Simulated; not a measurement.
TiS2: several calculations on one system

**1. Relaxation**

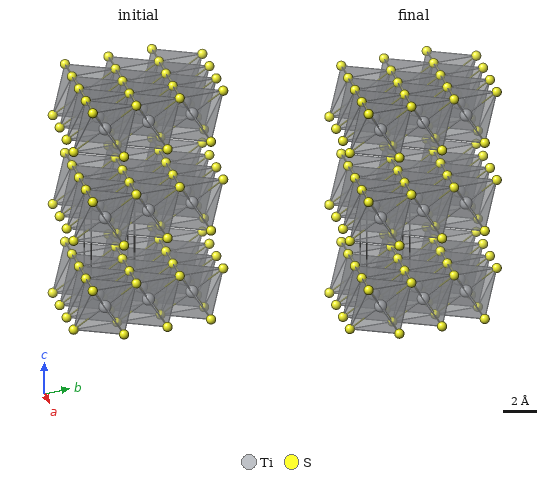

The structure of solid TiS2 (set up in P-3m1) before (left) and after (right) a relaxation, at one scale.

A polyhedral model of the cell of the calculation, repeated 3 × 2 × 2 with one cell outlined, seen from a free direction.

The calculation used DFT PBEsol, scalar-relativistic, plane waves, PAW. Settings: plane-wave cutoff 420 eV; k-point mesh 15 × 15 × 8; occupations gaussian; smearing width 0.1 eV; no spin polarisation; cell and atoms relaxed; force threshold 0.005 eV/Å; at most 80 steps.

Question: Describe what moved and what it gained.

Answer: After 3 accepted moves (4 points after the start) the energy has fallen by 26.4 meV per cell of the calculation. The largest force component goes from 0.29 to 0.0004 eV/Å. Pressure: −3.54 GPa at the start and −0.02 GPa at the end. The SCF was repeated once at an unchanged geometry on a basis and grid sized afresh for the cell, which shifted the energy by 0.1 meV per cell of the calculation at most. The largest moves relative to the cell, 0.014 Å, are those of S atoms. Ti stays in place. The volume changes by −4.4 %, with a = b 3.412 → 3.351 Å (−1.8 %), c 5.695 → 5.643 Å (−0.9 %). Among the contacts that change: S–Ti 2.431 → 2.403 Å. The space group stays P-3m1 (No. 164).

**2. Relaxation**

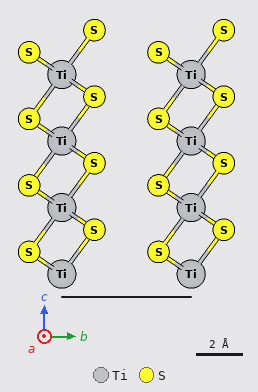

Starting structure of a slab of composition TiS2 (cut from the P-3m1 phase). The picture is a ball-and-stick view of the cell of the calculation, outlined in the plane, without the vacuum, seen along the a axis.

Case: (1 0 0) slab, atoms relaxed. The slab is the (1 0 0) face of TiS2.

Computed with an electronic-structure code, DFT PBEsol, scalar-relativistic, plane waves, PAW.

The input:
```yaml
crystal:
  lattice:
    - [3.3514523549, 0.0, 0.0]
    - [0.0, 5.6430121106, 0.0]
    - [0.0, 0.0, 25.642290556]
  atoms:
    - { symbol: Ti, position: [0.5, 0.0, 0.2924855712] }
    - { symbol: S, position: [0.0, 0.7475775909, 0.3302154673] }
    - { symbol: S, position: [0.5, 0.2524224091, 0.3679453635] }
    - { symbol: Ti, position: [0.0, 0.0, 0.4056752596] }
    - { symbol: S, position: [0.5, 0.7475775909, 0.4434051558] }
    - { symbol: S, position: [0.0, 0.2524224091, 0.4811350519] }
    - { symbol: Ti, position: [0.5, 0.0, 0.5188649481] }
    - { symbol: S, position: [0.0, 0.7475775909, 0.5565948442] }
    - { symbol: S, position: [0.5, 0.2524224091, 0.5943247404] }
    - { symbol: Ti, position: [0.0, 0.0, 0.6320546365] }
    - { symbol: S, position: [0.5, 0.7475775909, 0.6697845327] }
    - { symbol: S, position: [0.0, 0.2524224091, 0.7075144288] }
basis:
  ecutwfc: 420
kpoints:
  mp_grid: { grid: [10, 6, 1] }
hamiltonian:
  xc: pbesol
scf:
  occupations: { method: gaussian, width: 0.1 }
output:
  forces: true
  eigenvalues: true
relax:
  adjacent_minimum: "off"
  f_tol: 0.02
  max_steps: 60
efield:
  axis: 3
  dipole_correction: true
```

Q: Where does the relaxation end?

A: The largest move relative to the layer's centre is that of S12, 0.51 Å at 39° to the normal (−c side). Largest moves by element: S 0.51 Å, Ti 0.33 Å. The cell doesn't change. Among the contacts that change: S2–Ti4 2.403 → 2.766 Å, Ti1–S3 2.403 → 2.195 Å, Ti4–S6 2.403 → 2.244 Å, Ti10–S12 2.403 → 2.251 Å. Among the angles between lasting bonds that change: S2–Ti1–S3 91.6° → 107.5°, S8–Ti10–S12 180.0° → 168.6°, S5–Ti7–S9 180.0° → 170.0°. After 11 accepted moves (12 points after the start) the energy has fallen by 0.991 eV per cell of the calculation. Largest force component: 2.6 eV/Å at the start, 0.0058 eV/Å at the end. 1 step only repeated the SCF at the same geometry.

Step by step:

```csv
step,"E − E(0), meV/atom","largest force component, eV/Å",note
0,0.00,2.6225,
1,-52.64,1.1827,
2,-74.55,0.5008,
3,-78.79,0.1597,
4,-79.60,0.0734,
5,-80.08,0.1152,
6,-81.06,0.1103,
7,-82.24,0.0830,
8,-82.43,0.0595,
9,-82.48,0.0629,
10,-82.50,0.0930,
11,-82.58,0.0059,
12,-82.58,0.0058,"same geometry, SCF repeated"
```

After the run, drawn alike:

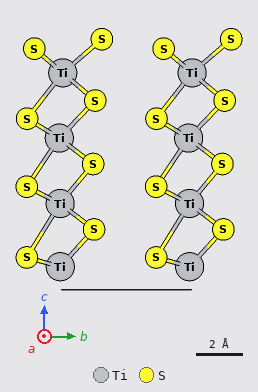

**3. A change**

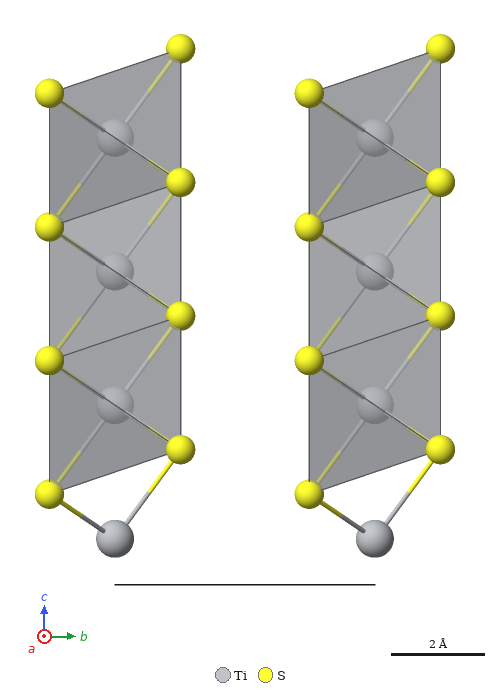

This is a (1 0 0) slab of TiS$_{2}$ as cut from the relaxed bulk. The picture is a polyhedral view of the cell of the calculation, outlined in the plane, without the vacuum, seen along the a axis.

Computed with DFT PBEsol, scalar-relativistic, plane waves, PAW. (plane-wave cutoff 420 eV; occupations gaussian; smearing width 0.1 eV; no spin polarisation) The k-mesh is chosen for each cell (10×6×12, 10×6×1).

Change: The atoms of the slab are relaxed at the bulk's in-plane cell.

Input file:

The input is the one shown above.

Question: What does the calculation give for the changed structure?

Answer: The surface energy (mean of the two faces) falls from 2.65 to 2.23 J/m². The top spacing, between the S and S planes, goes from 0.97 to 0.41 Å (−57.7 %), the bottom one (Ti to S) from 0.97 to 0.40 Å (−58.2 %). The lattice vectors keep their values. S12 moves most relative to the layer's centre: 0.51 Å at 39° to the normal (−c side). By element the largest moves are S 0.51 Å, Ti 0.33 Å. Among the bonded contacts that change: S–Ti 2.403 → 2.195 to 2.766 Å.

The changed structure in the same view:

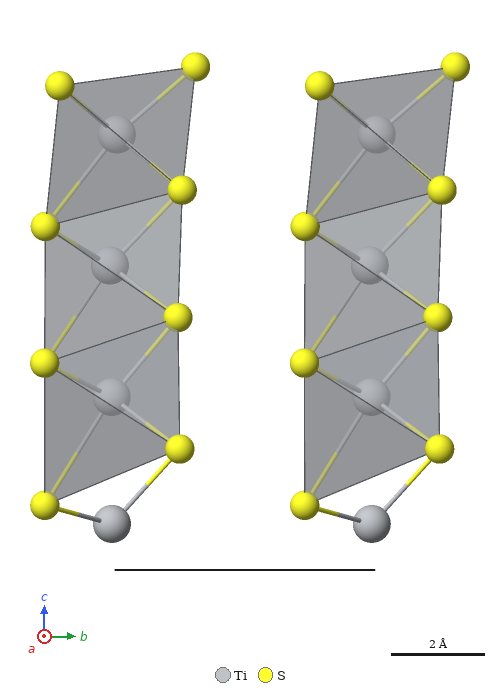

Wall time of the runs, where recorded: PBEsol cell relaxation (3 atoms), 12 s on 2 threads; PBEsol single point (2 runs, 3 to 12 atoms), 11 to 64 s each on one thread; PBEsol relaxation (12 atoms), 13 min on one thread. They ran on Intel Xeon 6975P-C (Granite Rapids) or Intel Xeon Platinum 8488C (Sapphire Rapids), where recorded. This isn't a like-for-like benchmark. Some hosts were shared, and the program was a development build.
